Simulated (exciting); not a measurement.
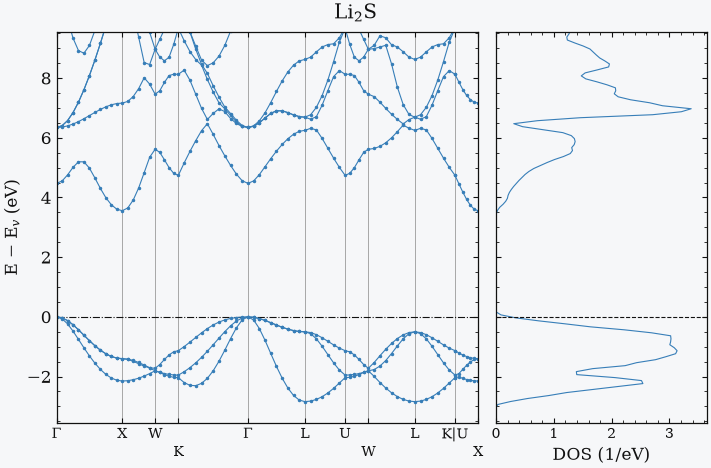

Band structure and density of states. Energies are counted from the top of the valence band.

Question: What lattice type does the k path imply?

Answer: A face-centred cubic lattice: the path Γ–X–W–K–Γ–L–U–W–L–K|U–X runs through the special points of its Brillouin zone.

Structure: antifluorite-type Li$_{2}$S, space group Fm-3m, 3 atoms in the primitive cell; cubic a = 5.689 Å.

exciting sodium; RPBE, all-electron LAPW+lo, shipped species files, valence relativity zora, no spin polarisation, no spin-orbit coupling, 8×8×8 k mesh.

Question: Metal, semiconductor or insulator, and what is the gap?

Answer: The material is gapped. The gap along this path is 3.56 eV and indirect, from the valence-band top at Γ to the conduction-band bottom at X; the smallest direct gap is 4.47 eV, at Γ.

Question: How many bands meet at the valence-band top?

Answer: Three bands meet at the valence-band top at Γ: it is triply degenerate (spin aside).

Question: What are the direct gaps at Γ, K and U?

Answer: The direct gaps are 4.47 eV at Γ, 5.87 eV at K and 5.87 eV at U.

Question: How much do the top valence band and the lowest conduction band disperse along the path?

Answer: The top valence band spans 1.7 eV and the lowest conduction band 2.9 eV.

LDA, GGA and most meta-GGA functionals understate gaps.

Cost: the RPBE band structure behind this (3 atoms in its input) took 67 s of wall time on one thread of Intel Xeon 6975P-C (Granite Rapids). Command: `OMP_NUM_THREADS=1 exciting_smp`. The host was shared with other jobs.
